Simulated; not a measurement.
# NaNbN2: single-point calculation

- system: NaNbN2 (R-3m, 4 atoms in the cell)
- method: DFT PBE, scalar-relativistic, plane waves, PAW, no spin polarisation

The structure derives from a Materials Project entry. Figures and captions count atoms from 1; the log counts them from 0 in places.

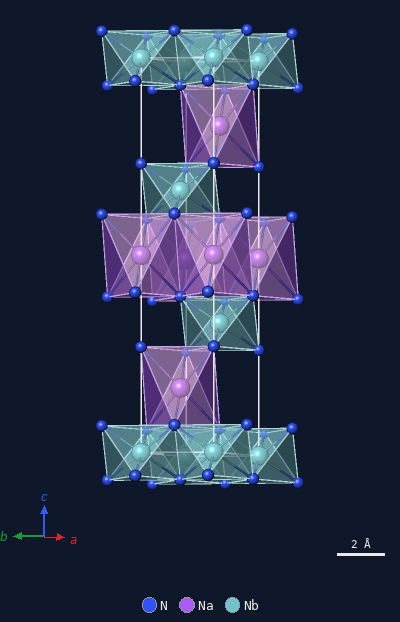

**Figure 1.** The structure (polyhedral view of the cell 3 times as large as that of the calculation, set on its symmetry axes, seen at an oblique angle; polyhedra are completed across the faces of the cell).

## Input
```yaml
crystal:
  lattice:
    - [1.5720669159, 0.9076332571, 5.6442576369]
    - [-1.5720669159, 0.9076332571, 5.6442576369]
    - [0.0, -1.8152665142, 5.6442576369]
  atoms:
    - { symbol: "N", position: [0.73214882, 0.73214882, 0.73214882] }
    - { symbol: "N", position: [0.26785118, 0.26785118, 0.26785118] }
    - { symbol: Na, position: [0.5, 0.5, 0.5] }
    - { symbol: Nb, position: [0.0, 0.0, 0.0] }
basis:
  ecutwfc: 420
  ecutrho_ratio: 4
kpoints:
  mp_grid: { grid: [8, 8, 8] }
hamiltonian:
  xc: pbe
scf:
  occupations: { method: gaussian, width: 0.05 }
output:
  forces: true
  stress: true
  eigenvalues: true
```

Run on 4 threads of Arm Neoverse N1, 98 GiB of memory available, shared host.

Run as:
```bash
dft run input.yaml --threads 4 --pin off --max-ram 6144MiB --backend cpu --events-out ev --progress --plain --runs-dir out
```

## The program's output
```
basis.fft_grid_basis auto: the FFT boxes are laid along the combinations [[1, 0, -1], [0, 1, -1], [0, 0, 1]] of the cell's own vectors, 3.144, 3.144 and 5.929 Å long. The dense box has 24×24×40 points. Along the cell's own vectors, as sized, it would have 40×40×40, 2.78 times as many. Of the 12 symmetry operations that the crystal satisfies within crystal.symmetry.tolerance (time reversal apart; of a slab, those that keep its plane) the dense box along the cell's own vectors carries 12, and the one as laid loses 8 of those. basis.fft_grid_basis: typed keeps the cell's own vectors: state it where this run's energies or levels are differenced outside the engine with another run's, or held beside a run that keeps those vectors.
Engine: dft, aarch64-unknown-linux-gnu
Pseudopotentials: kind: paw
Pseudopotential: N, paw, valence charge 5, recommended cutoff 420 eV (normal), N.paw
Pseudopotential: Na, paw, valence charge 9, recommended cutoff 420 eV (normal), Na.paw
Pseudopotential: Nb, paw, valence charge 13, recommended cutoff 420 eV (normal), Nb.paw
Functional definition: PBE
  parameter kappa = 0.804
  parameter beta = 0.06672455060314922
  exchange = pbe_x(kappa = kappa, mu = beta*pi^2/3)
  correlation = pbe_c(beta = beta)
Crystal: 4 atoms, lattice volume = 48.321 Å³
Basis set: ecut = 420 eV, 961 PW (Γ), FFT grids on a1−a3, a2−a3, a3, exchange–correlation on 48×48×80 points (8 copies of the dense FFT grid, shifted against one another)
Bands: 20, of which v1, the nominal top of the filled ones, is band 16 counted from 1 (15 counted from 0)
Symmetry: 12 space group operations
Space group: R-3m (ITA 166), of the structure as read, at distance tolerance 3.6e-5 Å
k-points: 65 of 512
Non-local potential: N, projectors of the file, l = 0: 2, l = 1: 2, l = 2: 1
Non-local potential: Na, projectors of the file, l = 0: 3, l = 1: 2, l = 2: 1
Non-local potential: Nb, projectors of the file, l = 0: 3, l = 1: 2, l = 2: 2, l = 3: 1
PAW form: soft (Blöchl's): semilocal exchange-correlation on the pseudo side does not see the compensation charge
PAW one-centre angular grid: N, 110 points (default); XC on 64 Gauss nodes
PAW one-centre angular grid: Na, 110 points (default); XC on 64 Gauss nodes
PAW one-centre angular grid: Nb, 590 points (default); XC on 64 Gauss nodes
Initial density: superposition of atomic densities (neutral atoms: chi_scale 0, normalization atom), corrected by the library's trained network
Initial wavefunctions: pseudopotential atomic-orbital guess
Functional: x = pbe(κ = 0.804, μ = 0.2195149727645171), c = pbe(β = 0.06672455060314922)
SCF iter   1: F=—  HF=-6809.817607 eV  |F-HF|=—  |Δ(HF+E_count)|=         —  Δρ=6.47e-3  dr2=3.71e-2  ethr=1.77e-3  ⟨swp⟩=6.0  Hψ=6301  notcnv=0
preconditioner: auto → none  [insulator: Δε(μ)=1.018 eV  Ē_g=13.598 eV  σ=0.050 eV  W_gap=1.00  n_scr=16 (ndim 8)  ℏωp=25.1 eV  f_vac=0.027  D(μ)=0.00/eV (n_scr^D=0)  ε∞_Penn≈4.4]
SCF iter   2: F=—  HF=-6809.823947 eV  |F-HF|=—  |Δ(HF+E_count)|=   6.34e-3  Δρ=9.73e-3  dr2=7.36e-2  ethr=1.16e-4  ⟨swp⟩=2.0  Hψ=2496  notcnv=0
SCF iter   3: F=—  HF=-6809.811005 eV  |F-HF|=—  |Δ(HF+E_count)|=   1.29e-2  Δρ=1.40e-3  dr2=7.90e-4  ethr=1.16e-4  ⟨swp⟩=2.0  Hψ=2032  notcnv=0
SCF iter   4: F=—  HF=-6809.811004 eV  |F-HF|=—  |Δ(HF+E_count)|=   1.01e-6  Δρ=4.16e-4  dr2=5.93e-5  ethr=2.47e-6  ⟨swp⟩=2.0  Hψ=1818  notcnv=0
SCF iter   5: F=—  HF=-6809.811002 eV  |F-HF|=—  |Δ(HF+E_count)|=   1.65e-6  Δρ=9.53e-5  dr2=1.92e-6  ethr=1.85e-7  ⟨swp⟩=2.0  Hψ=1694  notcnv=0
SCF iter   6: F=—  HF=-6809.811005 eV  |F-HF|=—  |Δ(HF+E_count)|=   3.00e-6  Δρ=2.14e-5  dr2=1.09e-7  ethr=6.01e-9  ⟨swp⟩=2.0  Hψ=1686  notcnv=0
SCF iter   7: F=-6809.811006 eV  HF=-6809.811006 eV  |F-HF|=3.06e-9  |Δ(HF+E_count)|=   2.09e-7  Δρ=3.14e-6  dr2=2.50e-9  ethr=3.13e-10  ⟨swp⟩=5.0  Hψ=4909  notcnv=0
SCF 1 converged in 7 iterations: F = -6809.811006 eV  dr2 = 2.50e-9
  greatest PAW one-centre occupation: 0.999 electrons in one spin orbital (limit 2), on the Na atom at site 2 (counted from 0), in its partial waves of l = 0
SCF converged after 7 iterations
Free energy (F): -6809.811006 eV
Harris-Foulkes:  -6809.811006 eV  (|F-HF|=3.06e-9)
Internal energy: -6809.811006 eV  (E = F + TS)
E sigma→0 (E₀):  -6809.811006 eV
Fermi energy:    11.021743 eV
--- Per-component energies (eV) ---
  E_band       = -283.104060
  E_kinetic    = 774.600545
  E_local      = -2357.494049  (includes V_loc(G=0)·N_el)
  E_nonlocal   = 321.629813
  E_hartree    = 788.907739
  E_xc         = -335.941900
  E_vxc        = -417.346692  (∫ρ·V_xc dr)
  E_paw        = -3588.608730  (= ΣΔE_a)
  E_vpaw       = -182.309813  (= ΣTr[D̂ρ^β])
  E_aug_tail   = 0.000174  (compensation charges beyond the density's cutoff)
  E_ewald      = -2412.904597
  E_smearing   = -0.000000  (= −TS)
  E_closure    = 0.000000  (closes the sum)
  Σ components = -6809.811006   (vs F -6809.811006, Δ=0.00e0)
--- Forces (eV/Å), atoms counted from 1 ---
  atom   1  N      0.00000000     0.00000000    -0.34234688
  atom   2  N      0.00000000    -0.00000000     0.34234688
  atom   3  Na     0.00000000     0.00000000    -0.00000000
  atom   4  Nb    -0.00000000    -0.00000000     0.00000000
  max |Σ_I F_I| component: 2.10e-30 eV/Å
--- Stress (GPa, compression-positive) ---
       -2.031462       0.000000       0.000000
        0.000000      -2.031462       0.000000
        0.000000       0.000000      -0.382066
  P = ⅓ Tr σ = -1.4817 GPa (-14.817 kbar)
--- Band table (eV; the first three rows and the last of 65) ---
  k-point 0: bands = ["-44.8137", "-40.0132", "-20.9362", "-20.5601", "-20.5601", "-11.9362", "-11.8895", "-11.8895", "-3.8730", "-1.6891", "5.2220", "6.4084", "6.4084", "9.7664", "10.5367", "10.5367", "11.8219", "11.8219", "13.5122", "15.6209"]
  k-point 1: bands = ["-44.8024", "-40.0112", "-20.9147", "-20.6698", "-20.5829", "-11.9308", "-11.9141", "-11.8947", "-3.6080", "-1.8534", "5.5206", "6.3160", "6.6062", "9.3287", "9.9089", "10.0967", "12.1909", "12.5543", "13.6053", "16.0431"]
  k-point 2: bands = ["-44.7749", "-40.0065", "-20.9294", "-20.8595", "-20.6374", "-11.9727", "-11.9173", "-11.9070", "-3.0160", "-2.1471", "5.8917", "6.7372", "6.9906", "7.6290", "9.3507", "10.2362", "12.2402", "13.3884", "13.9324", "15.8962"]
  k-point 64: bands = ["-44.8137", "-40.0132", "-20.9354", "-20.5600", "-20.5600", "-11.9447", "-11.8896", "-11.8896", "-3.7201", "-1.9260", "5.9754", "6.4259", "6.4259", "8.3691", "10.4763", "10.4763", "11.8357", "11.8357", "13.9784", "17.0061"]
```

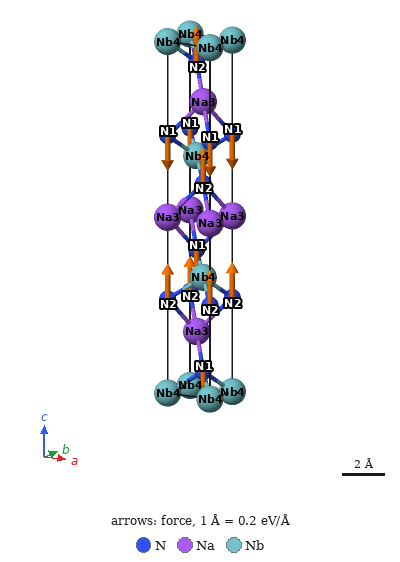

**Figure 2.** Forces on the atoms as orange arrows (ball-and-stick view of the cell 3 times as large as that of the calculation, set on its symmetry axes, seen slightly off an axis; atoms are numbered from 1 in the order of the input). The largest act on N1, N2 (0.34 eV/Å). The geometry is not a stationary point of this energy.

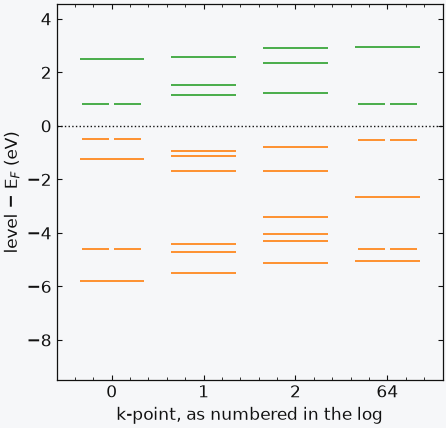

**Figure 3.** Kohn–Sham levels near the Fermi level (dotted) at the few k-points that the log prints; levels within 0.02 eV of each other stand side by side. Among these points the highest filled and lowest empty levels are 1.29 eV apart; the gap on the full mesh, 0.97 eV, has an edge at a point that isn't printed.

## Summary

- outcome: converged
- space group (tolerance 0.01 Å): R-3m (166)
- electrons treated: 32
- free energy: −6809.8110 eV
- Fermi energy: 11.022 eV
- gap on the k-point mesh: 0.97 eV
- pressure: −1.48 GPa
- largest force (length of the vector): 0.342 eV/Å
- wall time: 1.9 s (CPU time 6.3 s)
- peak memory: 0.37 GiB
